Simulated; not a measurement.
## AlN: 6 runs along one coordinate

System: AlN (Cc, 4 atoms in the cell).
Method: DFT r2SCAN, scalar-relativistic, plane waves, PAW, no spin polarisation.

The 6 runs differ only in the geometry, by a strain of the cell at fixed fractional positions. Against run 4, the strain is εxx = −0.01 η, εxz = η and εzz = −0.01 η. The structure derives from an entry of the Crystallography Open Database.

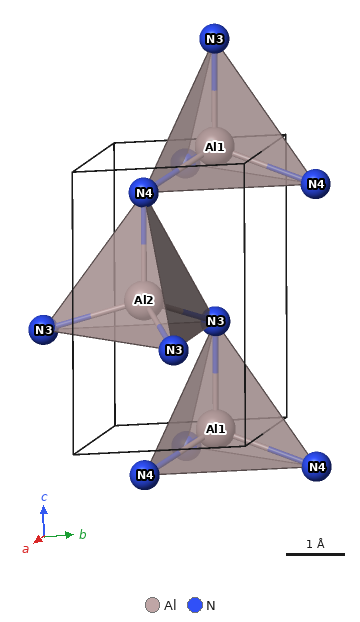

Figure 1. The structure of run 4 (polyhedral view of the cell of the calculation, seen slightly off an axis; polyhedra are completed across the faces of the cell; atoms are numbered from 1 in the order of the input). An atom can appear more than once, as a periodic image.

**Input of run 4**
```yaml
crystal:
  lattice:
    - [3.1066653386, 0.0, 0.02329999]
    - [-1.5533326693, 2.6904511043, -0.011649995]
    - [0.0373380363, 0.0, 4.9784048354]
  atoms:
    - { symbol: Al, position: [0.3333333333, 0.6666666667, 0.0016929024] }
    - { symbol: Al, position: [0.6666666667, 0.3333333333, 0.5016929024] }
    - { symbol: "N", position: [0.3333333333, 0.6666666667, 0.3833070976] }
    - { symbol: "N", position: [0.6666666667, 0.3333333333, 0.8833070976] }
basis:
  ecutwfc: 500
kpoints:
  mp_grid: { grid: [12, 12, 6] }
hamiltonian:
  xc: r2scan
scf:
  occupations: { method: gaussian, width: 0.05 }
output:
  forces: true
  stress: true
  eigenvalues: true
```

Command:
```bash
dft run input.yaml --threads 1 --pin off --max-ram 2560MiB --backend cpu --events-out ev --progress --plain --runs-dir out
```

Run 3 differs from it as follows:
```diff
-    - [3.1066653386, 0.0, 0.02329999]
-    - [-1.5533326693, 2.6904511043, -0.011649995]
-    - [0.0373380363, 0.0, 4.9784048354]
+    - [3.1066653386, 0.0, 0.011649995]
+    - [-1.5533326693, 2.6904511043, -0.0058249975]
+    - [0.0186690181, 0.0, 4.9784048354]
```

**Results, with one run withheld**

```csv
run,strain parameter η (%),"free energy per atom, from the lowest run given (meV)",pressure (GPa),gap on the mesh (eV)
1,−3.7502,14.97,0.29,4.75
2,−2.2501,2.99,0.08,4.84
3,−0.3750,?,?,?
4,0.0000,0.00,0.03,4.87
5,0.3750,1.25,0.05,4.86
6,1.8751,11.23,0.22,4.78
```

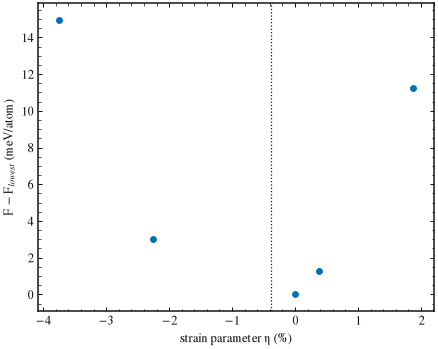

Figure 2. Free energy per atom of the runs given; the dotted line marks run 3.

Fit the runs given and predict run 3.

A cubic polynomial in the coordinate, fitted to the 5 runs given, misses them by under 0.01 meV per atom. With x = η + 0.7500, it reads F = −0.99929 + 0.0029573 x + 1.7743 x² − 0.00028397 x³ (meV per atom). At run 3 it gives −0.75 meV per atom, and the run itself gives −0.75. The fit has its minimum at η = −0.7508 %. The gap on the mesh lies between 4.75 eV (run 1) and 4.88 eV (run 3); run 3 has 4.88 eV. These are gaps of this functional on this mesh, which can miss the band edges; they aren't the measured gap.

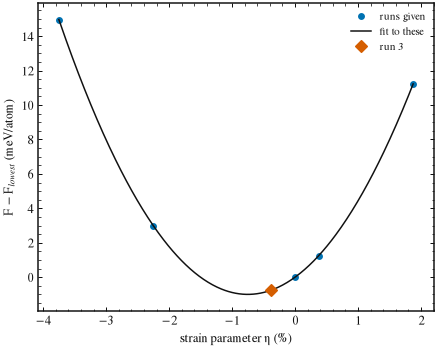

Figure 3. The fit and the withheld run.

**Output, shortened to warnings, some set-up lines, iterations and results (run 3)**
```
Basis set: ecut = 500 eV, 1087 PW (Γ), exchange–correlation on 96×96×160 points (64 copies of the dense FFT grid, shifted against one another)
Symmetry: 2 space group operations
k-points: 242 of 864 (time reversal used)
Initial density: superposition of atomic densities (neutral atoms: chi_scale 0, normalization atom), corrected by the library's trained network
[...]
SCF iter   1: F=—  HF=-1856.827068 eV  |F-HF|=—  |Δ(HF+E_count)|=         —  Δρ=6.55e-3  dr2=1.75e-2  dr2_τ=3.14e-1  ethr=1.77e-3  ⟨swp⟩=5.7  Hψ=19325  notcnv=0
SCF iter   2: F=—  HF=-1856.969731 eV  |F-HF|=—  |Δ(HF+E_count)|=   1.43e-1  Δρ=4.51e-3  dr2=3.82e-3  dr2_τ=2.92e-4  ethr=1.09e-4  ⟨swp⟩=2.5  Hψ=7942  notcnv=0
SCF iter   3: F=—  HF=-1856.969403 eV  |F-HF|=—  |Δ(HF+E_count)|=   3.28e-4  Δρ=6.65e-4  dr2=1.35e-4  dr2_τ=5.83e-5  ethr=2.38e-5  ⟨swp⟩=1.1  Hψ=2941  notcnv=0
SCF iter   4: F=—  HF=-1856.969391 eV  |F-HF|=—  |Δ(HF+E_count)|=   1.13e-5  Δρ=1.87e-4  dr2=1.52e-5  dr2_τ=8.93e-7  ethr=8.46e-7  ⟨swp⟩=2.0  Hψ=4563  notcnv=0
SCF iter   5: F=—  HF=-1856.969387 eV  |F-HF|=—  |Δ(HF+E_count)|=   3.84e-6  Δρ=4.66e-5  dr2=1.06e-6  dr2_τ=1.07e-7  ethr=9.50e-8  ⟨swp⟩=2.0  Hψ=4757  notcnv=0
SCF iter   6: F=—  HF=-1856.969387 eV  |F-HF|=—  |Δ(HF+E_count)|=   2.05e-8  Δρ=2.20e-5  dr2=2.39e-7  dr2_τ=4.52e-9  ethr=6.25e-10  ⟨swp⟩=5.1  Hψ=14990  notcnv=0
SCF iter   7: F=-1856.969387 eV  HF=-1856.969387 eV  |F-HF|=9.84e-9  |Δ(HF+E_count)|=   2.48e-8  Δρ=6.12e-6  dr2=1.84e-8  dr2_τ=4.11e-10  ethr=6.25e-10  ⟨swp⟩=4.0  Hψ=9228  …
SCF 1 converged in 7 iterations: F = -1856.969387 eV  dr2 = 1.84e-8
SCF converged after 7 iterations
Free energy (F): -1856.969387 eV
Harris-Foulkes:  -1856.969387 eV  (|F-HF|=9.84e-9)
Internal energy: -1856.969387 eV  (E = F + TS)
E sigma→0 (E₀):  -1856.969387 eV
Fermi energy:    9.370317 eV
--- Per-component energies (eV) ---
  E_band       = 23.156098
  E_kinetic    = 321.373900
  E_local      = -448.689237  (includes V_loc(G=0)·N_el)
  E_nonlocal   = 108.524576
  E_hartree    = 157.348802
  E_xc         = -197.826191
  E_vxc        = -238.491530  (∫ρ·V_xc dr)
  E_paw        = -1204.936899  (= ΣΔE_a)
  E_vpaw       = -47.059366  (= ΣTr[D̂ρ^β])
  E_aug_tail   = 0.000038  (compensation charges beyond the density's cutoff)
  E_vtau       = 12.803154  (kinetic-family band-sum trace: ∫τ·v_τ [+ j·A + Jᵃ·Aᵃ] dr)
  E_ewald      = -592.585031
  E_core_change = -0.179345  (= ΣΔE_core)
  E_smearing   = -0.000000  (= −TS)
  E_closure    = 0.000000  (closes the sum)
  Σ components = -1856.969387   (vs F -1856.969387, Δ=0.00e0)
--- Forces (eV/Å), atoms counted from 1 ---
  atom   1  Al    -0.03877676     0.00081760     0.00051199
  atom   2  Al    -0.03877676    -0.00081760     0.00051199
  atom   3  N      0.03877755     0.00099945    -0.00032825
  atom   4  N      0.03877755    -0.00099945    -0.00032825
  max |Σ_I F_I| component: 3.67e-4 eV/Å
--- Stress (GPa, compression-positive) ---
        0.015608       0.000000      -1.024087
        0.000000       0.016584       0.000000
       -1.024077       0.000000       0.020880
  P = ⅓ Tr σ = 0.0177 GPa (0.177 kbar)
```

Run times: 6 timed runs behind this (r2SCAN single point; inputs of 4 atoms) needed 20 to 21 s of wall time each (median 21 s), on one thread of Intel Xeon Platinum 8375C (Ice Lake). The hosts were shared with other jobs. The program was a development build.
